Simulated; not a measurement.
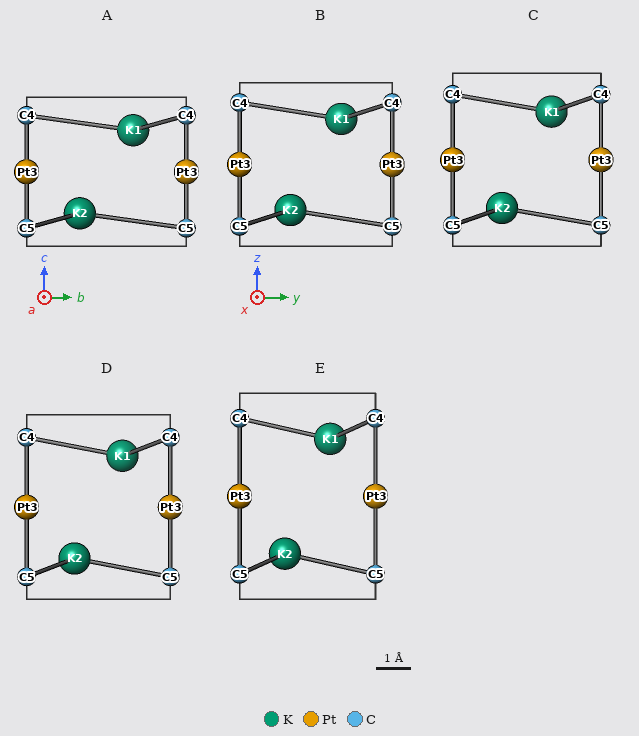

Frames of a one-coordinate scan of a crystal of K₂PtC₂ (P-3m1). x, y and z are the Cartesian axes of the input. A ball-and-stick model of the cell of the calculation, repeated 2 × 1 × 1 with one cell outlined, seen along the a axis.

These are results of DFT PBE, scalar-relativistic, plane waves, PAW, not measurements. (plane-wave cutoff 420 eV; k-point mesh 9 × 9 × 6; occupations gaussian; smearing width 0.05 eV; no spin polarisation). Energies (free energies at the smearing named) are counted from the cell as listed in its source, which wasn't relaxed.

Which coordinate changes from frame to frame?

Answer. The ratio of the cell's length along z to its lengths across, counted as 1 for the reference, is changed at fixed volume (a c/a path), with the atoms kept at their fractional coordinates. In the frames the relative ratio is 0.80 (A), 0.92 (B), 1.00 (C), 1.10 (D), 1.30 (E). Their energies are 997 meV/atom, 128 meV/atom, 0 meV/atom, 99 meV/atom, 657 meV/atom.

Run times: 9 of the runs behind this (PBE single point; inputs of 5 atoms) took 7.7 to 11 s of wall time each (median 8.7 s), on one thread (processor not recorded). The program was a development build.
